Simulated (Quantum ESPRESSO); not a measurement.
# CaH2O2: band-structure run (part 1 of 2)

- system: CaH2O2 (P-3m1, 5 atoms in the cell)
- method: Kohn-Sham DFT of a periodic cell, PBEsol, GBRV 1.5 PBEsol, no spin polarisation (Quantum ESPRESSO 7.5)

The structure derives from an entry of the Crystallography Open Database.

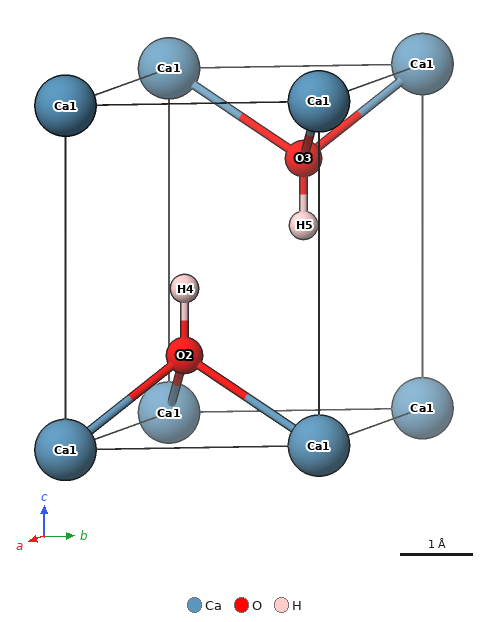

Figure 1. The structure as given in the input (ball-and-stick view of the cell of the calculation, seen slightly off an axis; atoms are numbered from 1 in the order of the input). An atom can appear more than once, as a periodic image. Near neighbours in the periodic cell (some may lie outside the picture): Ca has 6 O at 2.37 Å; O has 3 Ca at 2.37 Å and 1 H at 0.95 Å; H has 1 O at 0.95 Å.

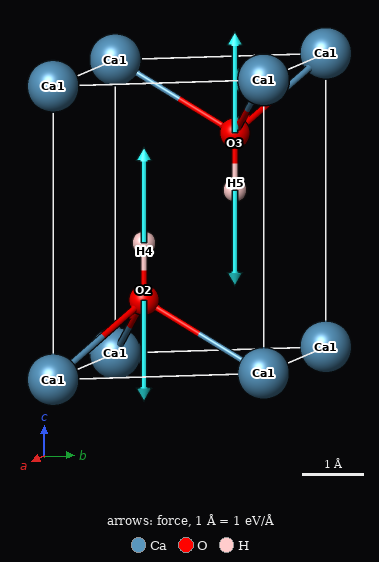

Figure 2. Forces on the atoms as teal arrows (ball-and-stick view of the cell of the calculation, seen slightly off an axis; atoms are numbered from 1 in the order of the input). The largest act on O2, O3 (1.72 eV/Å); H4, H5 (1.62 eV/Å). The geometry is not a stationary point of this energy.

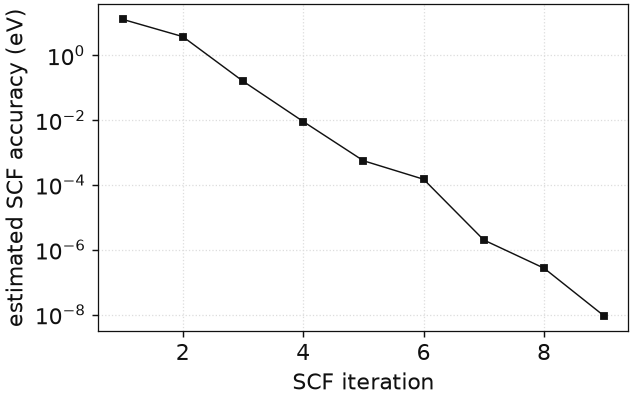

Figure 3. Convergence of the self-consistent field: estimated SCF accuracy against the iteration. The field takes 9 iterations in all.

The input and output of the run follow.

Input:
```
&CONTROL
  calculation = 'scf'
  prefix = 'pwscf'
  outdir = './tmp'
  pseudo_dir = './pseudo'
  tprnfor = .true.
  tstress = .true.
  disk_io = 'low'
/
&SYSTEM
  ibrav = 0
  celldm(1) = 8
  nat = 5
  ntyp = 3
  ecutwfc = 45
  ecutrho = 360
  nbnd = 19
  occupations = 'smearing'
  smearing = 'fd'
  degauss = 0.00367493
/
&ELECTRONS
  conv_thr = 1d-09
  electron_maxstep = 120
  mixing_beta = 0.5
/
ATOMIC_SPECIES
Ca    40.0780 ca_pbesol_v1.uspp.F.UPF
O     15.9990 o_pbesol_v1.2.uspp.F.UPF
H      1.0080 h_pbesol_v1.4.uspp.F.UPF
CELL_PARAMETERS alat
  0.8477783826602   0.0000000000000   0.0000000000000
 -0.4238891913301   0.7341976161672   0.0000000000000
  0.0000000000000   0.0000000000000   1.1600556247546
ATOMIC_POSITIONS crystal
Ca     0.0000000000    0.0000000000    0.0000000000
O      0.6666666667    0.3333333333    0.2341000000
O      0.3333333333    0.6666666667    0.7659000000
H      0.6666666667    0.3333333333    0.4285000000
H      0.3333333333    0.6666666667    0.5715000000
K_POINTS automatic
9 9 6 0 0 0
```

File bands.in:
```
&CONTROL
  calculation = 'bands'
  prefix = 'pwscf'
  outdir = './tmp'
  pseudo_dir = './pseudo'
  disk_io = 'low'
  verbosity = 'high'
/
&SYSTEM
  ibrav = 0
  celldm(1) = 8
  nat = 5
  ntyp = 3
  ecutwfc = 45
  ecutrho = 360
  nbnd = 19
  occupations = 'smearing'
  smearing = 'fd'
  degauss = 0.00367493
/
&ELECTRONS
  conv_thr = 1d-08
  electron_maxstep = 120
  mixing_beta = 0.5
  diago_full_acc = .true.
  startingwfc = 'random'
/
ATOMIC_SPECIES
Ca    40.0780 ca_pbesol_v1.uspp.F.UPF
O     15.9990 o_pbesol_v1.2.uspp.F.UPF
H      1.0080 h_pbesol_v1.4.uspp.F.UPF
CELL_PARAMETERS alat
  0.8477783826602   0.0000000000000   0.0000000000000
 -0.4238891913301   0.7341976161672   0.0000000000000
  0.0000000000000   0.0000000000000   1.1600556247546
ATOMIC_POSITIONS crystal
Ca     0.0000000000    0.0000000000    0.0000000000
O      0.6666666667    0.3333333333    0.2341000000
O      0.3333333333    0.6666666667    0.7659000000
H      0.6666666667    0.3333333333    0.4285000000
H      0.3333333333    0.6666666667    0.5715000000
K_POINTS crystal
60
 0.0000000000  0.0000000000  0.0000000000 1
 0.0714285714  0.0000000000  0.0000000000 1
 0.1428571429  0.0000000000  0.0000000000 1
 0.2142857143  0.0000000000  0.0000000000 1
 0.2857142857  0.0000000000  0.0000000000 1
 0.3571428571  0.0000000000  0.0000000000 1
 0.4285714286  0.0000000000  0.0000000000 1
 0.5000000000  0.0000000000  0.0000000000 1
 0.4583333333  0.0833333333  0.0000000000 1
 0.4166666667  0.1666666667  0.0000000000 1
 0.3750000000  0.2500000000  0.0000000000 1
 0.3333333333  0.3333333333  0.0000000000 1
 0.2962962963  0.2962962963  0.0000000000 1
 0.2592592593  0.2592592593  0.0000000000 1
 0.2222222222  0.2222222222  0.0000000000 1
 0.1851851852  0.1851851852  0.0000000000 1
 0.1481481481  0.1481481481  0.0000000000 1
 0.1111111111  0.1111111111  0.0000000000 1
 0.0740740741  0.0740740741  0.0000000000 1
 0.0370370370  0.0370370370  0.0000000000 1
 0.0000000000  0.0000000000  0.0000000000 1
 0.0000000000  0.0000000000  0.1250000000 1
 0.0000000000  0.0000000000  0.2500000000 1
 0.0000000000  0.0000000000  0.3750000000 1
 0.0000000000  0.0000000000  0.5000000000 1
 0.0625000000  0.0000000000  0.5000000000 1
 0.1250000000  0.0000000000  0.5000000000 1
 0.1875000000  0.0000000000  0.5000000000 1
 0.2500000000  0.0000000000  0.5000000000 1
 0.3125000000  0.0000000000  0.5000000000 1
 0.3750000000  0.0000000000  0.5000000000 1
 0.4375000000  0.0000000000  0.5000000000 1
 0.5000000000  0.0000000000  0.5000000000 1
 0.4583333333  0.0833333333  0.5000000000 1
 0.4166666667  0.1666666667  0.5000000000 1
 0.3750000000  0.2500000000  0.5000000000 1
 0.3333333333  0.3333333333  0.5000000000 1
 0.3000000000  0.3000000000  0.5000000000 1
 0.2666666667  0.2666666667  0.5000000000 1
 0.2333333333  0.2333333333  0.5000000000 1
 0.2000000000  0.2000000000  0.5000000000 1
 0.1666666667  0.1666666667  0.5000000000 1
 0.1333333333  0.1333333333  0.5000000000 1
 0.1000000000  0.1000000000  0.5000000000 1
 0.0666666667  0.0666666667  0.5000000000 1
 0.0333333333  0.0333333333  0.5000000000 1
 0.0000000000  0.0000000000  0.5000000000 1
 0.5000000000  0.0000000000  0.5000000000 1
 0.5000000000  0.0000000000  0.4166666667 1
 0.5000000000  0.0000000000  0.3333333333 1
 0.5000000000  0.0000000000  0.2500000000 1
 0.5000000000  0.0000000000  0.1666666667 1
 0.5000000000  0.0000000000  0.0833333333 1
 0.5000000000  0.0000000000  0.0000000000 1
 0.3333333333  0.3333333333  0.0000000000 1
 0.3333333333  0.3333333333  0.1000000000 1
 0.3333333333  0.3333333333  0.2000000000 1
 0.3333333333  0.3333333333  0.3000000000 1
 0.3333333333  0.3333333333  0.4000000000 1
 0.3333333333  0.3333333333  0.5000000000 1
```

Launch command:
```bash
OMP_NUM_THREADS=1 mpirun -n 2 pw.x -nk 2 -in pw.in > pw.out
OMP_NUM_THREADS=1 mpirun -n 2 pw.x -nk 2 -in bands.in > bands.out
```

What the program printed:
```
This program is part of the open-source Quantum ESPRESSO suite
     for quantum simulation of materials; please cite
         "P. Giannozzi et al., J. Phys.:Condens. Matter 21 395502 (2009);
         "P. Giannozzi et al., J. Phys.:Condens. Matter 29 465901 (2017);
         "P. Giannozzi et al., J. Chem. Phys. 152 154105 (2020);
          URL
     in publications or presentations arising from this work. More details at

     Message from routine setup:
     using ibrav=0 with symmetry is DISCOURAGED, use correct ibrav instead

     K-points division:     npool     =       2
     Subspace diagonalization in iterative solution of the eigenvalue problem:
     a serial algorithm will be used

     G-vector sticks info
     --------------------
     sticks:   dense  smooth     PW     G-vecs:    dense   smooth      PW
     Sum        1147     583    169                42603    15033    2529

     Using Slab Decomposition

     bravais-lattice index     =            0
     lattice parameter (alat)  =       8.0000  a.u.
     unit-cell volume          =     369.6954 (a.u.)^3
     number of atoms/cell      =            5
     number of atomic types    =            3
     number of electrons       =        24.00
     number of Kohn-Sham states=           19
     kinetic-energy cutoff     =      45.0000  Ry
     charge density cutoff     =     360.0000  Ry
     scf convergence threshold =      1.0E-09
     mixing beta               =       0.5000
     number of iterations used =            8  plain     mixing
     Exchange-correlation= SLA  PW   PSX  PSC
                           (   1   4  10   8   0   0   0)

     celldm(1)=   8.000000  celldm(2)=   0.000000  celldm(3)=   0.000000
     celldm(4)=   0.000000  celldm(5)=   0.000000  celldm(6)=   0.000000

     crystal axes: (cart. coord. in units of alat)
               a(1) = (   0.847778   0.000000   0.000000 )
               a(2) = (  -0.423889   0.734198   0.000000 )
               a(3) = (   0.000000   0.000000   1.160056 )

     reciprocal axes: (cart. coord. in units 2 pi/alat)
               b(1) = (  1.179554  0.681016 -0.000000 )
               b(2) = (  0.000000  1.362031  0.000000 )
               b(3) = (  0.000000 -0.000000  0.862028 )

     PseudoPot. # 1 for Ca read from file:
     ca_pbesol_v1.uspp.F.UPF
     Pseudo is Ultrasoft + core correction, Zval = 10.0
     Generated by new atomic code, or converted to UPF format
     Using radial grid of  845 points,  6 beta functions with:
                l(1) =   0
                l(2) =   0
                l(3) =   1
                l(4) =   1
                l(5) =   2
                l(6) =   2
     Q(r) pseudized with  8 coefficients,  rinner =    1.500   1.500   1.500
                                                       1.500   1.500

     PseudoPot. # 2 for O  read from file:
     o_pbesol_v1.2.uspp.F.UPF
     Pseudo is Ultrasoft + core correction, Zval =  6.0
     Generated by new atomic code, or converted to UPF format
     Using radial grid of  737 points,  5 beta functions with:
                l(1) =   0
                l(2) =   0
                l(3) =   1
                l(4) =   1
                l(5) =   2
     Q(r) pseudized with  8 coefficients,  rinner =    0.900   0.900   0.900
                                                       0.900   0.900

     PseudoPot. # 3 for H  read from file:
     h_pbesol_v1.4.uspp.F.UPF
     Pseudo is Ultrasoft, Zval =  1.0
     Generated by new atomic code, or converted to UPF format
     Using radial grid of  615 points,  2 beta functions with:
                l(1) =   0
                l(2) =   0
     Q(r) pseudized with  8 coefficients,  rinner =    0.700

     atomic species   valence    mass     pseudopotential
     Ca               10.00    40.07800     Ca( 1.00)
     O                 6.00    15.99900     O ( 1.00)
     H                 1.00     1.00800     H ( 1.00)

     12 Sym. Ops., with inversion, found

   Cartesian axes

     site n.     atom                  positions (alat units)
         1        Ca     tau(   1) = (   0.0000000   0.0000000   0.0000000  )
         2        O      tau(   2) = (   0.4238892   0.2447325   0.2715690  )
         3        O      tau(   3) = (  -0.0000000   0.4894651   0.8884866  )
         4        H      tau(   4) = (   0.4238892   0.2447325   0.4970838  )
         5        H      tau(   5) = (  -0.0000000   0.4894651   0.6629718  )

     number of k points=    62  Fermi-Dirac smearing, width (Ry)=  0.0037
                       cart. coord. in units 2pi/alat
        k(    1) = (   0.0000000   0.0000000   0.0000000), wk =   0.0041152
        k(    2) = (   0.0000000   0.0000000   0.1436713), wk =   0.0082305
        k(    3) = (   0.0000000   0.0000000   0.2873425), wk =   0.0082305
        k(    4) = (   0.0000000   0.0000000  -0.4310138), wk =   0.0041152
        k(    5) = (   0.0000000   0.1513368   0.0000000), wk =   0.0246914
        k(    6) = (   0.0000000   0.1513368   0.1436713), wk =   0.0246914
        k(    7) = (   0.0000000   0.1513368   0.2873425), wk =   0.0246914
        k(    8) = (   0.0000000   0.1513368  -0.4310138), wk =   0.0246914
        k(    9) = (   0.0000000   0.3026736   0.0000000), wk =   0.0246914
        k(   10) = (   0.0000000   0.3026736   0.1436713), wk =   0.0246914
        k(   11) = (   0.0000000   0.3026736   0.2873425), wk =   0.0246914
        k(   12) = (   0.0000000   0.3026736  -0.4310138), wk =   0.0246914
        k(   13) = (   0.0000000   0.4540104   0.0000000), wk =   0.0246914
        k(   14) = (   0.0000000   0.4540104   0.1436713), wk =   0.0246914
        k(   15) = (   0.0000000   0.4540104   0.2873425), wk =   0.0246914
        k(   16) = (   0.0000000   0.4540104  -0.4310138), wk =   0.0246914
        k(   17) = (   0.0000000   0.6053472   0.0000000), wk =   0.0246914
        k(   18) = (   0.0000000   0.6053472   0.1436713), wk =   0.0246914
        k(   19) = (   0.0000000   0.6053472   0.2873425), wk =   0.0246914
        k(   20) = (   0.0000000   0.6053472  -0.4310138), wk =   0.0246914
        k(   21) = (   0.1310615   0.2270052   0.0000000), wk =   0.0246914
        k(   22) = (   0.1310615   0.2270052   0.1436713), wk =   0.0493827
        k(   23) = (   0.1310615   0.2270052   0.2873425), wk =   0.0493827
        k(   24) = (   0.1310615   0.2270052  -0.4310138), wk =   0.0246914
        k(   25) = (   0.1310615   0.3783420   0.0000000), wk =   0.0493827
        k(   26) = (   0.1310615   0.3783420   0.1436713), wk =   0.0493827
        k(   27) = (   0.1310615   0.3783420   0.2873425), wk =   0.0493827
        k(   28) = (   0.1310615   0.3783420  -0.4310138), wk =   0.0493827
        k(   29) = (   0.1310615   0.5296788   0.0000000), wk =   0.0493827
        k(   30) = (   0.1310615   0.5296788   0.1436713), wk =   0.0493827
        k(   31) = (   0.1310615   0.5296788   0.2873425), wk =   0.0493827
        k(   32) = (   0.1310615   0.5296788  -0.4310138), wk =   0.0493827
        k(   33) = (   0.1310615   0.6810156   0.0000000), wk =   0.0246914
        k(   34) = (   0.1310615   0.6810156   0.1436713), wk =   0.0493827
        k(   35) = (   0.1310615   0.6810156   0.2873425), wk =   0.0493827
        k(   36) = (   0.1310615   0.6810156  -0.4310138), wk =   0.0246914
        k(   37) = (   0.2621230   0.4540104   0.0000000), wk =   0.0246914
        k(   38) = (   0.2621230   0.4540104   0.1436713), wk =   0.0493827
        k(   39) = (   0.2621230   0.4540104   0.2873425), wk =   0.0493827
        k(   40) = (   0.2621230   0.4540104  -0.4310138), wk =   0.0246914
        k(   41) = (   0.2621230   0.6053472   0.0000000), wk =   0.0493827
        k(   42) = (   0.2621230   0.6053472   0.1436713), wk =   0.0493827
        k(   43) = (   0.2621230   0.6053472   0.2873425), wk =   0.0493827
        k(   44) = (   0.2621230   0.6053472  -0.4310138), wk =   0.0493827
        k(   45) = (   0.3931845   0.6810156   0.0000000), wk =   0.0082305
        k(   46) = (   0.3931845   0.6810156   0.1436713), wk =   0.0164609
        k(   47) = (   0.3931845   0.6810156   0.2873425), wk =   0.0164609
        k(   48) = (   0.3931845   0.6810156  -0.4310138), wk =   0.0082305
        k(   49) = (   0.0000000   0.1513368  -0.1436713), wk =   0.0246914
        k(   50) = (   0.0000000   0.1513368  -0.2873425), wk =   0.0246914
        k(   51) = (   0.0000000   0.3026736  -0.1436713), wk =   0.0246914
        k(   52) = (   0.0000000   0.3026736  -0.2873425), wk =   0.0246914
        k(   53) = (   0.0000000   0.4540104  -0.1436713), wk =   0.0246914
        k(   54) = (   0.0000000   0.4540104  -0.2873425), wk =   0.0246914
        k(   55) = (   0.0000000   0.6053472  -0.1436713), wk =   0.0246914
        k(   56) = (   0.0000000   0.6053472  -0.2873425), wk =   0.0246914
        k(   57) = (  -0.1310615   0.3783420  -0.1436713), wk =   0.0493827
        k(   58) = (  -0.1310615   0.3783420  -0.2873425), wk =   0.0493827
        k(   59) = (  -0.1310615   0.5296788  -0.1436713), wk =   0.0493827
        k(   60) = (  -0.1310615   0.5296788  -0.2873425), wk =   0.0493827
        k(   61) = (  -0.2621230   0.6053472  -0.1436713), wk =   0.0493827
        k(   62) = (  -0.2621230   0.6053472  -0.2873425), wk =   0.0493827

     Dense  grid:    42603 G-vectors     FFT dimensions: (  45,  45,  60)

     Smooth grid:    15033 G-vectors     FFT dimensions: (  30,  30,  40)

     Check: negative core charge=   -0.000002

     Initial potential from superposition of free atoms

     starting charge      23.9948, renormalised to      24.0000
     Starting wfcs are   20 randomized atomic wfcs

     Self-consistent Calculation

     iteration #  1     ecut=    45.00 Ry     beta= 0.50
     Davidson diagonalization with overlap
     ethr =  1.00E-02,  avg # of iterations =  4.2

     total energy              =    -141.69324733 Ry
     estimated scf accuracy    <       0.97763932 Ry

     iteration #  2     ecut=    45.00 Ry     beta= 0.50
     Davidson diagonalization with overlap
     ethr =  4.07E-03,  avg # of iterations =  2.1

     total energy              =    -141.95981219 Ry
     estimated scf accuracy    <       0.28008044 Ry

     iteration #  3     ecut=    45.00 Ry     beta= 0.50
     Davidson diagonalization with overlap
     ethr =  1.17E-03,  avg # of iterations =  2.0

     total energy              =    -142.00751046 Ry
     estimated scf accuracy    <       0.01158035 Ry

     iteration #  4     ecut=    45.00 Ry     beta= 0.50
     Davidson diagonalization with overlap
     ethr =  4.83E-05,  avg # of iterations =  3.7

     total energy              =    -142.00827134 Ry
     estimated scf accuracy    <       0.00066635 Ry

     iteration #  5     ecut=    45.00 Ry     beta= 0.50
     Davidson diagonalization with overlap
     ethr =  2.78E-06,  avg # of iterations =  3.8

     total energy              =    -142.00830896 Ry
     estimated scf accuracy    <       0.00004148 Ry

     iteration #  6     ecut=    45.00 Ry     beta= 0.50
     Davidson diagonalization with overlap
     ethr =  1.73E-07,  avg # of iterations =  2.1

     total energy              =    -142.00832087 Ry
     estimated scf accuracy    <       0.00001122 Ry

     iteration #  7     ecut=    45.00 Ry     beta= 0.50
     Davidson diagonalization with overlap
     ethr =  4.68E-08,  avg # of iterations =  2.0

     total energy              =    -142.00832303 Ry
     estimated scf accuracy    <       0.00000015 Ry

     iteration #  8     ecut=    45.00 Ry     beta= 0.50
     Davidson diagonalization with overlap
     ethr =  6.39E-10,  avg # of iterations =  2.0

     total energy              =    -142.00832307 Ry
     estimated scf accuracy    <       0.00000002 Ry

     iteration #  9     ecut=    45.00 Ry     beta= 0.50
     Davidson diagonalization with overlap
     ethr =  6.32E-11,  avg # of iterations =  2.0

     End of self-consistent calculation

          k = 0.0000 0.0000 0.0000 (  1873 PWs)   bands (ev):

   -34.0911 -15.7263 -15.0778 -15.0778 -14.4922 -13.3120  -2.6777  -0.6284
     1.6801   1.6801   2.8010   2.8010   6.9202  10.3282  10.7401  10.7401
    11.1554  12.5050  12.5050

          k = 0.0000 0.0000 0.1437 (  1886 PWs)   bands (ev):
```

Timing: the PBEsol band structure behind this (5 atoms in its input) took 19 s (wall time) on 2 MPI ranks of Intel Xeon 6975P-C (Granite Rapids). The host was shared, so the time is rough.
